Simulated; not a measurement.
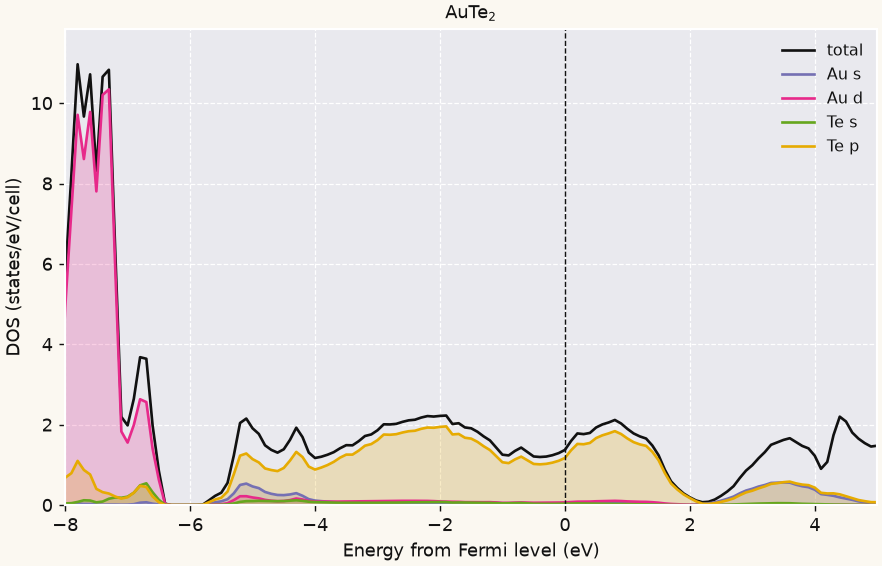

Write a caption that states what the plot shows.

Density of states of AuTe₂, space group C2/m, 3 atoms in the primitive cell (a = 4.22 Å, b = 4.22 Å, c = 5.07 Å, α = 90.03°, β = 90.03°, γ = 63.07°). Level of theory: PBEsol, Au d U = 8 eV, built-in PAW, no spin polarisation, no spin-orbit coupling, 7×7×5 k mesh in the self-consistent step, 420 eV cutoff, Fermi-Dirac smearing of 0.05 eV. Energies are counted from the Fermi level. The partial curves are projected on Löwdin-orthogonalised atomic shells; they sum to less than the total at higher energies, where shells that weren't projected contribute.

It is a metal. The density of states at the Fermi level is about 1.5 per eV and cell (mean within 0.25 eV), or 0.49 per atom. By projected weight, the states within 0.3 eV of the Fermi level are Te p almost alone. The tallest peak in the window is at −7.3 eV; by projected weight it is Au d almost alone.

The density of states comes from the program's own step for it, whose mesh and broadening can differ from those of the self-consistent step. U without spin polarisation on a metal has little footing. The U is typed as a test and isn't derived for this compound. Spin-orbit coupling is left out, which matters for Au and Te. The PAW data sets were made with another functional. The k mesh is thin for a metal, so its Fermi level is uncertain.

The run behind this (3 atoms in its input) took 20 s of wall time on 2 threads of Arm Neoverse V2, with a peak memory of 0.86 GiB. Command: `dft run input.yaml --threads 2 --pin off --max-ram 5632MiB --backend cpu --events-out ev --progress --plain --runs-dir out`. The host was shared, so the time is rough. The program was a development build.
